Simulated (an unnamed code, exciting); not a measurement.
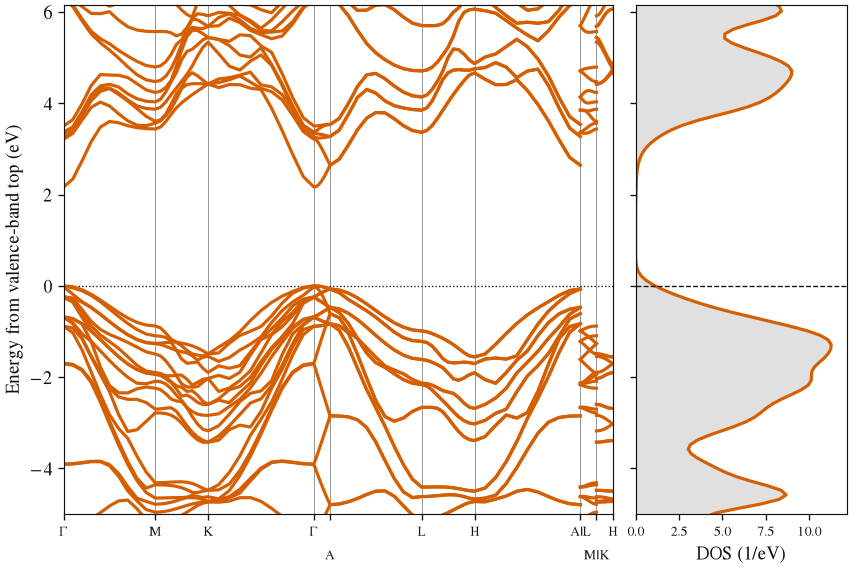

Band structure and density of states. Energies are counted from the top of the valence band. The DOS curve is built from the levels of the k mesh with Gaussians 0.55 eV wide, which also blur the band edges; ripples of that width can come from the mesh.

> Which system does the plot belong to?
A. bcc W, space group Im-3m, 1 atom in the primitive cell (cubic a = 3.165 Å); BLYP
B. ZnS, space group P6_3mc, 12 atoms in the cell (a = 3.812 Å, c = 18.690 Å (hexagonal axes)); PBE
C. rocksalt ZrC, space group Fm-3m (No. 225), 2 atoms in the primitive cell (cubic a = 4.730 Å); PBE

B. The bands leave a gap. The gap along this path is 2.17 eV and direct: both edges lie at Γ. At A the top valence band lies only 0.07 eV lower. Two bands meet at the valence-band top at Γ: it is doubly degenerate (spin aside). The next level lies only 0.02 eV lower. The top valence band spans 1.6 eV and the lowest conduction band 2.5 eV. A hexagonal (primitive) lattice: the path Γ–M–K–Γ–A–L–H–A|L–M|K–H runs through the special points of its Brillouin zone.

unnamed code; PBE, unnamed-code PAW earlier set, no spin polarisation, no spin-orbit coupling, 8×8×2 k mesh, 800 eV cutoff, Fermi-Dirac smearing of 0.05 eV.

The cell's inner coordinates are idealised or old. LDA, GGA and most meta-GGA functionals understate gaps.

Wall time of the runs, where recorded: PBE band structure (2 atoms), 3.4 min on one thread of Arm Neoverse V2. Launch command: `OMP_NUM_THREADS=1 exciting_smp`. The hosts were shared with other jobs, which can slow a run.
